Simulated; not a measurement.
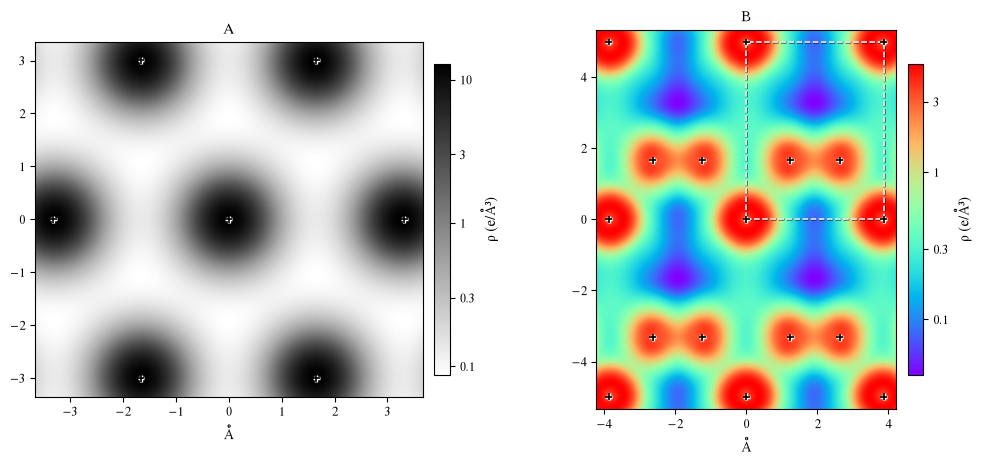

The valence pseudo-density of 2 systems, each on a plane through atoms (crosses mark nuclei in the plane).

Theory: DFT LDA, scalar-relativistic, plane waves, PAW.

System 1: In, the (101̄) plane of the conventional cell. Space group I4/mmm; computed pressure about −4 GPa in this cell; computed without spin polarisation.

```cif
data_structure
_symmetry_space_group_name_H-M 'P 1'
_symmetry_Int_Tables_number 1
_cell_length_a 3.3160
_cell_length_b 3.3160
_cell_length_c 5.0021
_cell_angle_alpha 90.000
_cell_angle_beta 90.000
_cell_angle_gamma 90.000
_cell_volume 55.00
loop_
_atom_site_label
_atom_site_type_symbol
_atom_site_fract_x
_atom_site_fract_y
_atom_site_fract_z
_atom_site_occupancy
In1 In 0.00000 0.00000 0.00000 1
In2 In 0.50000 0.50000 0.50000 1
```

System 2: WN2, the (110) plane of the conventional cell. Space group P-6m2; a cell that goes back to a database of computed crystals (as listed there, or changed since), not necessarily the ambient phase.

Match each panel to its system.

Panel A is system 1, In: the plane holds In. In–In (3.32 Å): the density is about 0.13 e/Å³ at the midpoint. Panel B is system 2, WN2: the plane holds W and N. N–N (1.40 Å): ρ at the midpoint is about 2.2 e/Å³.

Wall-clock times: LDA cell relaxation (3 atoms), 24 s; LDA single point, 31 s. They ran on one thread of Arm Neoverse N1. Launch command: `dft run input.yaml --threads 1 --pin off --max-ram 2048MiB --backend cpu --events-out ev --progress --plain --runs-dir out`. Each time covers all that its run computed. The hosts were shared with other jobs. The program was a development build.
